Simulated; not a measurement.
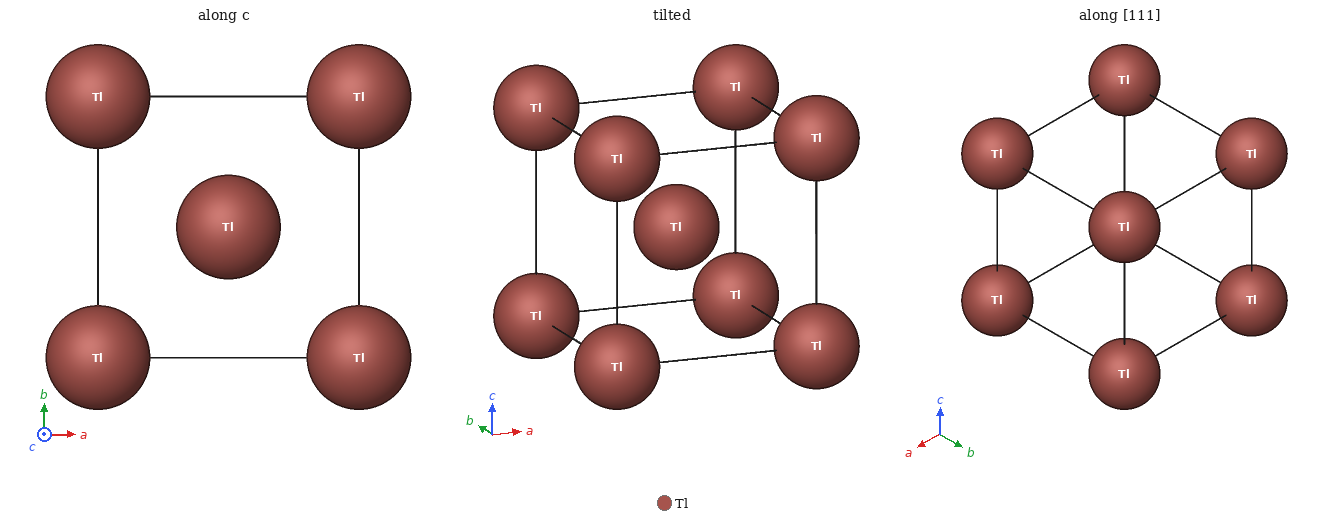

Spheres-only drawing of the structure, looking along the c axis, slightly off an axis and along [111]. The conventional unit cell is outlined; an atom on or near a face, edge or corner is repeated at each equivalent position.

Unit-cell dimensions: a = 3.908 Å, b = 3.908 Å, c = 3.908 Å, α = 90.00°, β = 90.00°, γ = 90.00°.

Question: How many atoms make up the cell?

Answer: 2 (thallium), counting shared atoms by their share.

Question: Which Bravais lattice does it have?

Answer: Body-centred cubic.

Question: What is the Hermann-Mauguin symbol of the space group?

Answer: Im-3m (No. 229), with Tl on 2a.

Question: What structure family is shown?

Answer: Body-centred cubic (W type).

Origin of the cell: a structure as deposited in the Crystallography Open Database. Earlier steps of the study may have refined or changed the cell and positions. A calculation with the program used it as input.

Timing: the PBEsol single point behind this took 3.2 s of wall time on one thread (processor not recorded). Command: `dft run input.yaml --threads 1 --pin off --max-ram 1331MiB --backend cpu --events-out ev --progress --plain --runs-dir out`. The program was a development build.
